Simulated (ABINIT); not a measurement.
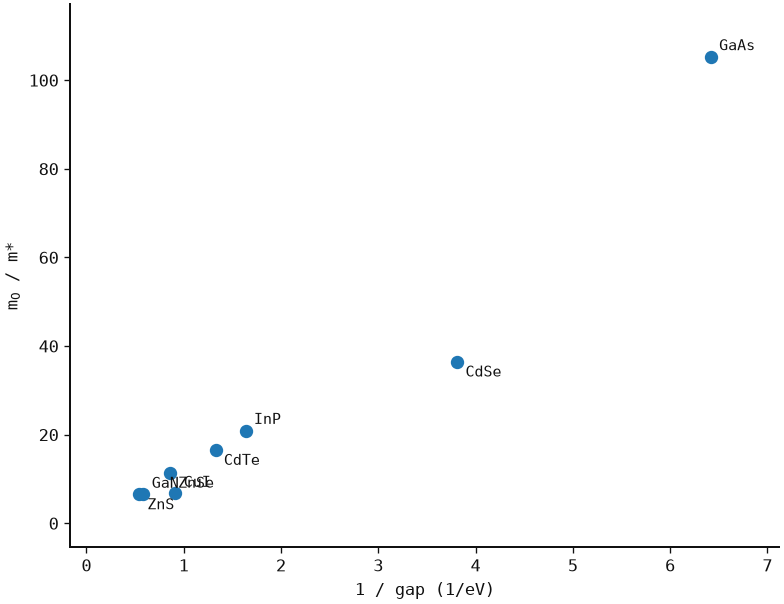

Inverse electron mass at the conduction-band bottom at Γ (harmonic mean of the principal masses, from density-functional perturbation theory in ABINIT) against the inverse direct gap on the same cell, functional and potentials, for zincblende compounds. No spin polarisation, no spin-orbit coupling; potentials: JTH PAW LDA v2.0, PseudoDojo NC SR LDA v0.4.1 standard, PseudoDojo NC SR PBE v0.4.1 standard, PseudoDojo NC SR PBE v0.5 stringent, PseudoDojo NC SR PBEsol v0.4 stringent and PseudoDojo NC SR PBEsol v0.4.1 standard.

> How does the electron mass follow the gap?

The two-band k·p rule m0/m* = 1 + Ep/Eg turns each pair into an energy Ep: GaAs 16.2, CdSe 9.3, InP 12.2, CdTe 11.7, CuI 6.3, ZnSe 12.2, GaN 9.4 and ZnS 10.3 eV, with a median of 11.0 eV. Ep varies from compound to compound, so the gap fixes the mass only roughly.

```csv
compound,functional,a (Å),gap at Γ (eV),m*/m0
GaAs,PBE,5.747,0.156,0.0095
CdSe,LDA,6.141,0.262,0.0274
InP,PBEsol,5.861,0.611,0.048
CdTe,PBEsol,6.410,0.753,0.060
CuI,PBE,6.063,1.093,0.149
ZnSe,PBEsol,5.668,1.168,0.088
GaN,PBEsol,4.507,1.705,0.154
ZnS,LDA,5.404,1.851,0.153
```

This Ep is only what the two-band rule gives at this level of theory; tabulated Kane energies are larger. An understated gap makes such a mass too light. Spin-orbit coupling is left out, which matters for I, Te, In, Se and As. The usual form of CdSe is wurtzite, though both occur. The usual form of GaN is wurtzite.

Run times: 16 timed runs behind this (inputs of 2 atoms) took 10 s to 7.5 min of wall time each (median 47 s), on 1 to 4 threads or MPI ranks of various AMD EPYC, Arm Neoverse and Intel Xeon processors. For example: LDA single point (2 runs), 12 to 27 s each on one thread; PBE single point (2 runs), 2 to 2.2 min each on one thread. The times give a sense of scale, and aren't a controlled comparison. The hosts were shared with other jobs, which can slow a run.
